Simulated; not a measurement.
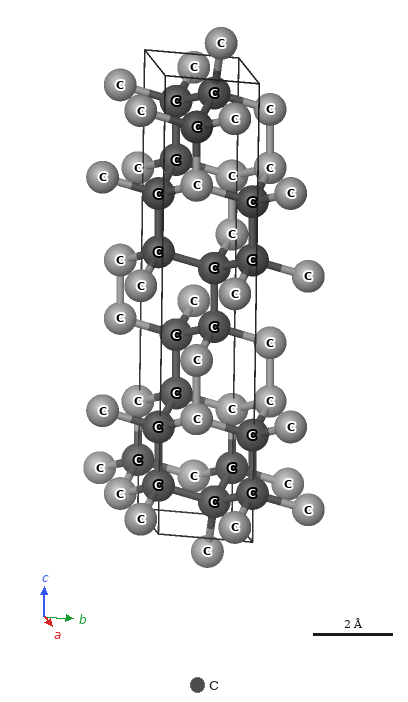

*The input geometry (ball-and-stick view of the cell of the calculation, set on other vectors, seen slightly off an axis; neighbours outside the cell are drawn fainter). An atom can appear more than once, as a periodic image.*

Near neighbours in the periodic cell (some may lie outside the picture): C has 4 C at 1.54 to 1.76 Å.

**Single-point calculation of C**

System: C (P-1, 12 atoms in the cell).
Method: DFT r2SCAN, scalar-relativistic, plane waves, PAW, no spin polarisation.

The structure derives from an entry of the Crystallography Open Database. It belongs to a series of runs on one base structure; here: the crystal above the cut slid by 0/6 a1 + 2/6 a2. Figures and captions count atoms from 1; the log counts them from 0 in places.

The program's output:
```
Engine: dft, aarch64-unknown-linux-gnu
Pseudopotentials: kind: paw
Pseudopotential: C, paw, valence charge 4, recommended cutoff 500 eV (meta_gga), C.paw
Functional definition: r2SCAN
  parameter k0 = 0.174
  parameter k1 = 0.065
  parameter a1 = 4.9479
  exchange = r2scan_x(k0 = k0, k1 = k1, a1 = a1)
  correlation = r2scan_c
Crystal: 12 atoms, lattice volume = 67.693 Å³
Basis set: ecut = 500 eV, 1719 PW (Γ), exchange–correlation on 80×80×384 points (64 copies of the dense FFT grid, shifted against one another)
Bands: 36, of which v1, the nominal top of the filled ones, is band 24 counted from 1 (23 counted from 0)
Symmetry: 2 space group operations
Space group: P-1 (ITA 2), of the structure as read, at distance tolerance 4.1e-5 Å
k-points: 104 of 200
Non-local potential: C, projectors of the file, l = 0: 2, l = 1: 2, l = 2: 1
PAW form: soft (Blöchl's): semilocal exchange-correlation on the pseudo side does not see the compensation charge
PAW frozen core: C, regenerated for the run's functional (the file was generated under x = pbe(κ = 0.804, μ = 0.2195149727645171), c = pbe(β = 0.06672455060314922))
PAW one-centre angular grid: C, 302 points (default); XC on 239 of its mesh's 2573 points in the sphere
Initial density: superposition of atomic densities (neutral atoms: chi_scale 0, normalization atom), corrected by the library's trained network
Initial wavefunctions: pseudopotential atomic-orbital guess
Functional: x = r2scan, c = r2scan; τ floored in thin density (d = 2e-4 eV/Å³)
SCF iter   1: F=—  HF=-3015.542802 eV  |F-HF|=—  |Δ(HF+E_count)|=         —  Δρ=1.05e-2  dr2=3.82e-2  dr2_τ=2.26e0  ethr=1.77e-3  ⟨swp⟩=6.0  Hψ=17624  notcnv=0  defer=218
preconditioner: auto → none  [insulator: Δε(μ)=0.529 eV  Ē_g=17.815 eV  σ=0.050 eV  W_gap=1.00  n_scr=10 (ndim 8)  ℏωp=31.3 eV  f_vac=0.000  D(μ)=0.00/eV (n_scr^D=0)  ε∞_Penn≈4.1]
SCF iter   2: F=—  HF=-3015.884213 eV  |F-HF|=—  |Δ(HF+E_count)|=   3.41e-1  Δρ=6.08e-3  dr2=1.23e-2  dr2_τ=9.24e-4  ethr=7.96e-5  ⟨swp⟩=2.3  Hψ=7722  notcnv=0  defer=655
SCF iter   3: F=—  HF=-3015.884421 eV  |F-HF|=—  |Δ(HF+E_count)|=   2.08e-4  Δρ=3.01e-3  dr2=6.07e-3  dr2_τ=3.10e-4  ethr=2.57e-5  ⟨swp⟩=2.2  Hψ=5490  notcnv=0  defer=655
SCF iter   4: F=—  HF=-3015.883983 eV  |F-HF|=—  |Δ(HF+E_count)|=   4.38e-4  Δρ=8.52e-4  dr2=2.05e-3  dr2_τ=7.75e-5  ethr=1.26e-5  ⟨swp⟩=2.2  Hψ=5227  notcnv=0  defer=655
SCF iter   5: F=—  HF=-3015.883649 eV  |F-HF|=—  |Δ(HF+E_count)|=   3.35e-4  Δρ=2.92e-4  dr2=1.59e-4  dr2_τ=1.15e-5  ethr=4.28e-6  ⟨swp⟩=2.0  Hψ=4308  notcnv=0  defer=655
SCF iter   6: F=—  HF=-3015.883621 eV  |F-HF|=—  |Δ(HF+E_count)|=   2.75e-5  Δρ=1.27e-4  dr2=8.06e-6  dr2_τ=4.99e-7  ethr=3.31e-7  ⟨swp⟩=1.9  Hψ=4503  notcnv=0  defer=651
SCF iter   7: F=—  HF=-3015.883623 eV  |F-HF|=—  |Δ(HF+E_count)|=   1.94e-6  Δρ=4.27e-5  dr2=7.49e-7  dr2_τ=1.23e-7  ethr=1.68e-8  ⟨swp⟩=2.4  Hψ=5478  notcnv=0  defer=651
SCF iter   8: F=-3015.883623 eV  HF=-3015.883623 eV  |F-HF|=3.94e-8  |Δ(HF+E_count)|=   2.20e-7  Δρ=1.33e-5  dr2=4.25e-8  dr2_τ=7.39e-9  ethr=2.08e-10  ⟨swp⟩=14.8  Hψ=28688  notcnv=0
SCF 1 converged in 8 iterations: F = -3015.883623 eV  dr2 = 4.25e-8
  greatest PAW one-centre occupation: 0.662 electrons in one spin orbital (limit 2), on the C atom at site 9 (counted from 0), in its partial waves of l = 0
SCF converged after 8 iterations
Free energy (F): -3015.883623 eV
Harris-Foulkes:  -3015.883623 eV  (|F-HF|=3.94e-8)
Internal energy: -3015.883623 eV  (E = F + TS)
E sigma→0 (E₀):  -3015.883623 eV
Fermi energy:    14.296772 eV
--- Per-component energies (eV) ---
  E_band       = 188.959821
  E_kinetic    = 1105.261148
  E_local      = -712.212351  (includes V_loc(G=0)·N_el)
  E_nonlocal   = 315.701293
  E_hartree    = 155.632735
  E_xc         = -574.905623
  E_vxc        = -794.492622  (∫ρ·V_xc dr)
  E_paw        = -1208.419692  (= ΣΔE_a)
  E_vpaw       = -78.523514  (= ΣTr[D̂ρ^β])
  E_aug_tail   = 0.000050  (compensation charges beyond the density's cutoff)
  E_vtau       = 41.961005  (kinetic-family band-sum trace: ∫τ·v_τ [+ j·A + Jᵃ·Aᵃ] dr)
  E_ewald      = -2096.643899
  E_core_change = -0.297285  (= ΣΔE_core)
  E_smearing   = -0.000000  (= −TS)
  E_closure    = -0.000000  (closes the sum)
  Σ components = -3015.883623   (vs F -3015.883623, Δ=0.00e0)
--- Forces (eV/Å), atoms counted from 1 ---
  atom   1  C      0.00725859     0.00066656    -0.02110868
  atom   2  C      0.07677808     0.71893988    -0.01202594
  atom   3  C      0.00526540    -0.00280298    -0.00838949
  atom   4  C      0.28602346    -0.29847399    -0.46767051
  atom   5  C      0.03944627    -0.01599422    -0.04799720
  atom   6  C      2.68751002    -0.88656984    -4.52248497
  atom   7  C     -0.03944627     0.01599422     0.04799720
  atom   8  C     -0.28602346     0.29847399     0.46767051
  atom   9  C     -0.00526540     0.00280298     0.00838949
  atom  10  C     -0.07677808    -0.71893988     0.01202594
  atom  11  C     -0.00725859    -0.00066656     0.02110868
  atom  12  C     -2.68751002     0.88656984     4.52248497
  max |Σ_I F_I| component: 1.11e-16 eV/Å
--- Stress (GPa, compression-positive) ---
      -23.550563      -6.699740       5.704397
       -6.699731      10.516181      16.985491
        5.704406      16.985494      18.171584
  P = ⅓ Tr σ = 1.7124 GPa (17.124 kbar)
--- Band table (eV; the first three rows and the last of 104) ---
  k-point 0: bands = ["-9.3407", "-8.5358", "-8.5314", "-6.2210", "-6.1370", "-3.3882", "-0.5563", "3.4441", "3.7039", "9.3599", "9.7057", "10.4811", "10.5649", "10.6848", "10.9157", "11.0429", "11.4056", "11.6595", "12.1045", "12.4310", "12.7360", "13.1017", "13.2695", "14.0197", "18.8407", "19.4918", "19.6388", "19.6798", "20.4221", "20.5327", "21.1539", "21.2614", "21.4092", "21.5562", "21.9659", "22.0402"]
  k-point 1: bands = ["-9.1629", "-9.1123", "-7.5611", "-7.5176", "-4.6028", "-4.4925", "0.8421", "1.0436", "6.3626", "6.6946", "10.4591", "10.5686", "10.6419", "10.8832", "10.9780", "11.4091", "11.6682", "11.9844", "12.1588", "12.2744", "12.6978", "13.1349", "13.1657", "13.2539", "19.1976", "19.2943", "19.7014", "20.1517", "20.2199", "20.3873", "20.6314", "21.3815", "21.3832", "21.8854", "21.9689", "22.0866"]
  k-point 2: bands = ["-9.0819", "-8.3301", "-8.2232", "-6.0393", "-5.8200", "-3.1653", "-0.3117", "3.5337", "3.9842", "9.1043", "9.2541", "9.4830", "9.6187", "10.0043", "10.0821", "10.3354", "10.8275", "11.0061", "11.2247", "11.3729", "12.1731", "12.3699", "12.7779", "13.9149", "18.4105", "19.3574", "20.0045", "20.4946", "20.7165", "20.8293", "21.1992", "21.7917", "21.9195", "22.0295", "22.4280", "22.5034"]
  k-point 103: bands = ["-3.4739", "-3.2311", "-3.2138", "-2.4403", "-1.8473", "-1.6295", "-0.1235", "0.0219", "0.6997", "0.8835", "2.2447", "2.2821", "5.7157", "5.8014", "6.2632", "6.9036", "7.0489", "7.9228", "8.3650", "8.4332", "9.3059", "9.5800", "10.1153", "10.2199", "17.7041", "18.6003", "18.6046", "19.7117", "19.8080", "19.9737", "21.0044", "21.8772", "21.9540", "22.9819", "23.3454", "23.8485"]
```

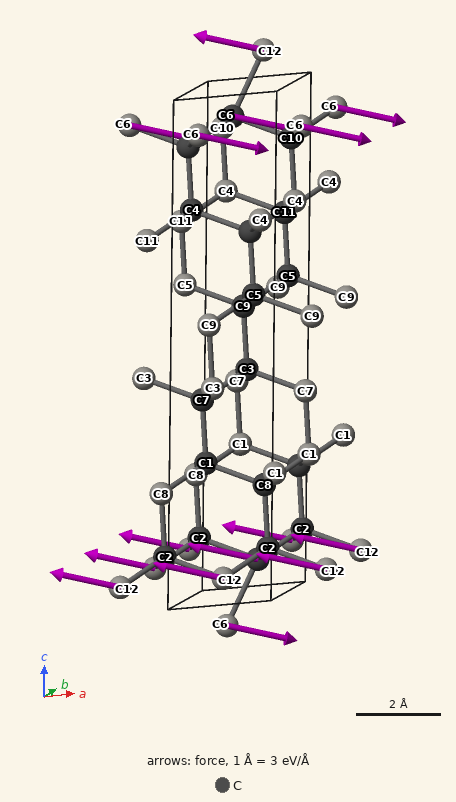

*Forces on the atoms as pink arrows (ball-and-stick view of the cell of the calculation, set on other vectors, seen slightly off an axis; neighbours outside the cell are drawn fainter; atoms are numbered from 1 in the order of the input); the smallest are left out.*

The largest act on C6, C12 (5.33 eV/Å). The geometry is not a stationary point of this energy.

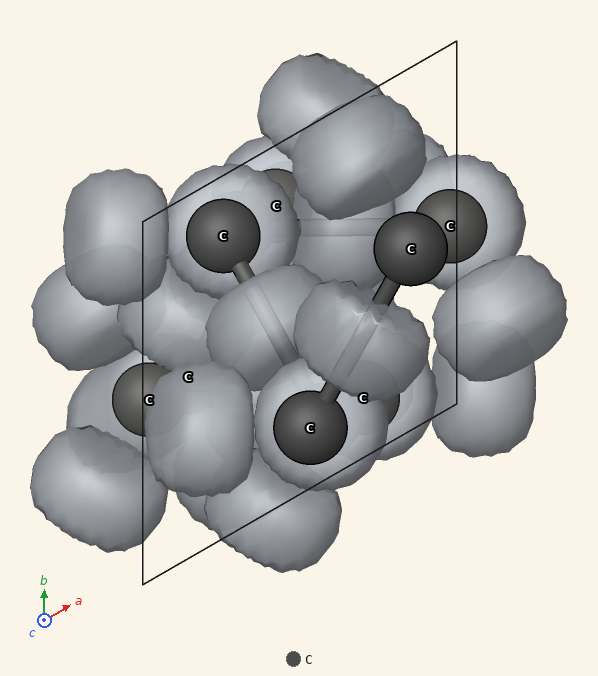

*Isosurface of the ELF at 0.75 (grey), seen along the c axis. Core shells and regions of very low density are left out. Sticks mark near contacts. The outline is the cell set on symmetry axes.*

Along the contacts the grid gives the following. C–C (1.54 Å): the ELF peaks at about 0.95 between the atoms, which marks a shared electron pair. C–C (1.76 Å): the ELF peaks at about 0.90 between the atoms, which marks a shared electron pair. The plotted fields are those of the smooth pseudo-waves, so they aren't physical inside the PAW spheres.

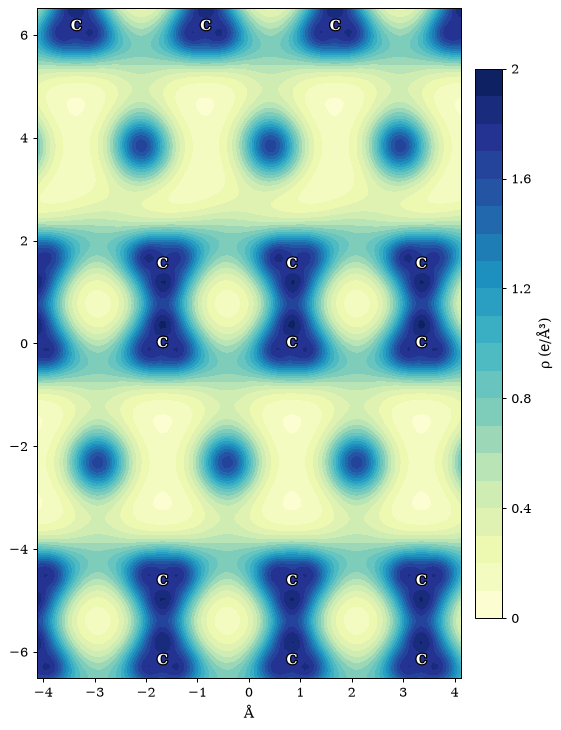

*Valence electron density on the (010) plane of the conventional cell.*

Atoms in the plane: C. C–C (1.54 Å): ρ is about 1.7 e/Å³ halfway. Away from the nuclei the density in this plane falls to 0.09 e/Å³ at its lowest.

This output came from the following input.

Input file:
```yaml
crystal:
  lattice:
    - [1.7801417073, -1.7801417073, 0.0]
    - [1.7801417073, 0.0, -1.7801417073]
    - [7.7139473984, 7.1205668293, 6.5271862602]
  atoms:
    - { symbol: C, position: [0.6666666667, 0.5763777778, 0.2708666667] }
    - { symbol: C, position: [0.0, -0.0347333333, 0.1042] }
    - { symbol: C, position: [0.3333333333, 0.1874888889, 0.4375333333] }
    - { symbol: C, position: [0.6666666667, 0.4097111111, 0.7708666667] }
    - { symbol: C, position: [1.0, 0.7986, 0.6042] }
    - { symbol: C, position: [0.3333333333, 0.0208222222, 0.9375333333] }
    - { symbol: C, position: [0.6666666667, 0.5347111111, 0.3958666667] }
    - { symbol: C, position: [1.0, 0.9236, 0.2292] }
    - { symbol: C, position: [0.3333333333, 0.1458222222, 0.5625333333] }
    - { symbol: C, position: [0.6666666667, 0.3680444444, 0.8958666667] }
    - { symbol: C, position: [0.0, -0.2430666667, 0.7292] }
    - { symbol: C, position: [0.3333333333, 0.3124888889, 0.0625333333] }
basis:
  ecutwfc: 500
kpoints:
  mp_grid: { grid: [10, 10, 2] }
hamiltonian:
  xc: r2scan
scf:
  occupations: { method: gaussian, width: 0.05 }
output:
  forces: true
  stress: true
  eigenvalues: true
  write_density: true
  write_potential: true
  elf: true
  volumetric_format: npy
```

Command:
```bash
dft run input.yaml --threads 2 --pin off --max-ram 5120MiB --backend cpu --events-out ev --progress --plain --runs-dir out
```

Summary:

| quantity | value |
| --- | --- |
| outcome | converged |
| space group (tolerance 0.01 Å) | P-1 (2) |
| electrons treated | 48 |
| free energy | −3015.8836 eV |
| Fermi energy | 14.297 eV |
| gap on the k-point mesh | 0.55 eV |
| pressure | 1.71 GPa |
| largest force (length of the vector) | 5.335 eV/Å |
| hardware | 2 threads of Arm Neoverse V1, 24 GiB of memory available, shared host |
| wall time | 23 s (CPU time 46 s) |
| peak memory | 0.62 GiB |
